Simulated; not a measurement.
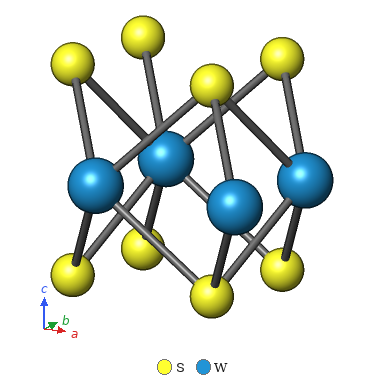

System: WS₂ (a slab or sheet, periodic in two directions). The picture shows the slab (repeated in the plane, vacuum cut away).

Starting cell:
```yaml
crystal:
  lattice:
    - [3.15970, 0.00000, 0.00000]
    - [-1.57990, 2.73640, 0.00000]
    - [0.00000, 0.00000, 32.29050]
  atoms:
    - { symbol: S, position: [0.33333, 0.66667, 0.45120] }
    - { symbol: W, position: [0.66667, 0.33333, 0.50000] }
    - { symbol: S, position: [0.33333, 0.66667, 0.54881] }
```

Input of one of the runs behind the figure:
```
crystal:
  lattice:
    - [3.159740063, 0.0, 0.0]
    - [-1.5798700315, 2.7911434672, 0.0]
    - [0.0, 0.0, 32.2905332489]
  atoms:
    - { symbol: S, position: [0.3333333333, 0.6666666667, 0.451202317] }
    - { symbol: W, position: [0.6666666667, 0.3333333333, 0.5000058821] }
    - { symbol: S, position: [0.3333333333, 0.6666666667, 0.5488105816] }
  periodic: [true, true, false]
basis:
  ecutwfc: 420
kpoints:
  mp_grid: { grid: [12, 12, 1] }
  band_path:
    path:
      - [0, 0, 0]
      - [0.5, 0, 0]
      - [0.3333333333333, 0.3333333333333, 0]
      - [0, 0, 0]
    npoints: 8
hamiltonian:
  xc: pbe
  dispersion: d3bj
scf:
  occupations: { method: gaussian, width: 0.02 }
output:
  forces: true
  stress: true
  eigenvalues: true
  write_density: true
  write_potential: true
  elf: true
  volumetric_format: npy
relax:
  adjacent_minimum: "off"
  f_tol: 0.01
  max_steps: 40
```

Launched with:
```bash
dft run input.yaml --threads 1 --pin off --max-ram 2560MiB --backend cpu --events-out ev --progress --plain --runs-dir out
```

How it was computed, with an electronic-structure code: a free-standing sheet under strain in its plane, atoms relaxed at each strain, energy counts from the given unstrained cell, the sheet is isolated along c, plane waves with PAW datasets, Γ-centred k mesh. Level: PBE with D3(BJ), no spin polarisation.

- wave cutoff: 420 eV
- k mesh: 12×12×1
- occupations: Gaussian
- smearing width: 0.02 eV
- boundary: isolated
- strain kind: along y

Describe the result: the energy change against strain. The strain takes the values −2, 0, 2, 5 %.

The energy rises on both sides of the starting structure, which is therefore the lowest of these points. The energy change is 16.92 meV/cell at strain −2 % and 92.38 meV/cell at 5 %; the lowest computed point is at strain 0 % (0.00 meV/cell).

| strain (%) | energy change (meV/cell) |
| --- | --- |
| −2 | 16.92 |
| 0 | 0.00 |
| 2 | 15.89 |
| 5 | 92.38 |

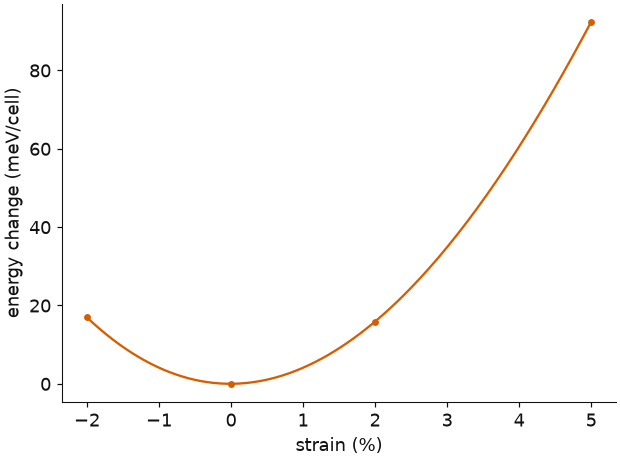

Caveats: structure snapped to symmetry; xc potential rough in thin density.

Timing: 3 of the runs behind this (PBE+D3(BJ) relaxation; inputs of 3 atoms) needed 62 to 67 s of wall time each, on one thread of AMD EPYC 7R43 (Zen 3). The hosts were shared with other jobs. The program was a development build.
